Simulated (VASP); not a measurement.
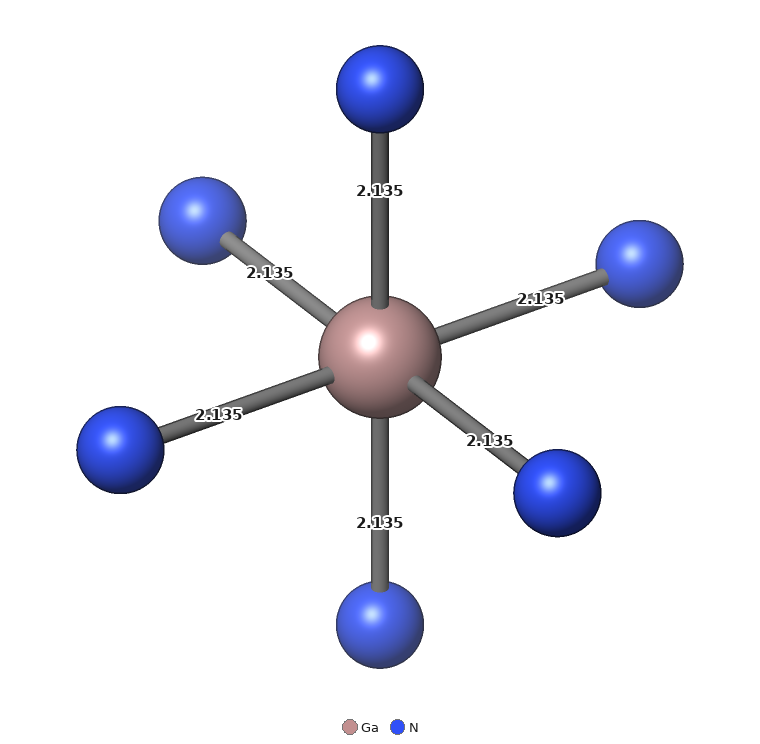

The surroundings of site Ga1 (at 0.000, 0.000, 0.000) in GaN (Fm-3m, No. 225), with bond lengths in Å.

Origin of the cell: a cell listed in the Materials Project, as set up for an electronic-structure calculation.

```
Ga N
1.0
     4.27047    0.00000    0.00000
     0.00000    4.27047    0.00000
     0.00000    0.00000    4.27047
Ga N
4 4
Cartesian
  0.0000 0.0000 0.0000
  0.0000 2.1352 2.1352
  2.1352 0.0000 2.1352
  2.1352 2.1352 0.0000
  2.1352 0.0000 0.0000
  2.1352 2.1352 2.1352
  0.0000 0.0000 2.1352
  0.0000 2.1352 0.0000
```

Bond valence s = exp((R0 − d)/b), R0 fitted to published crystal structures with b = 0.37 Å; R0 in Å: Ga3+–N 1.897.

### Calculate the bond-valence sum of Ga1 from the bonds drawn.

6 × 0.526 = 3.15 v.u., against a formal valence of 3: overbonded (bonds short for this ion) by 0.15.

### And over the whole structure?

```tsv
site	x, y, z	formal valence	bond-valence sum	difference
Ga1	0.000, 0.000, 0.000	+3	3.22	0.22
N1	0.500, 0.000, 0.000	−3	3.22	0.22
```

These sums include all anions within 5 Å. The global instability index (root mean square of the differences over all atoms) is 0.22 v.u.: above 0.2, which by the usual rule of thumb marks a strained structure, or a parameter that doesn't suit the bond. The cell was not relaxed for this table, and a volume that is off by a few per cent shifts all sums together.

Run time: the PBE single point behind this (2 atoms in its input) took 14 s of wall time on one MPI rank of Intel Xeon Platinum 8375C (Ice Lake). Launch command: `mpirun -np 1 vasp_std > vasp.out`. The host was shared with other jobs.
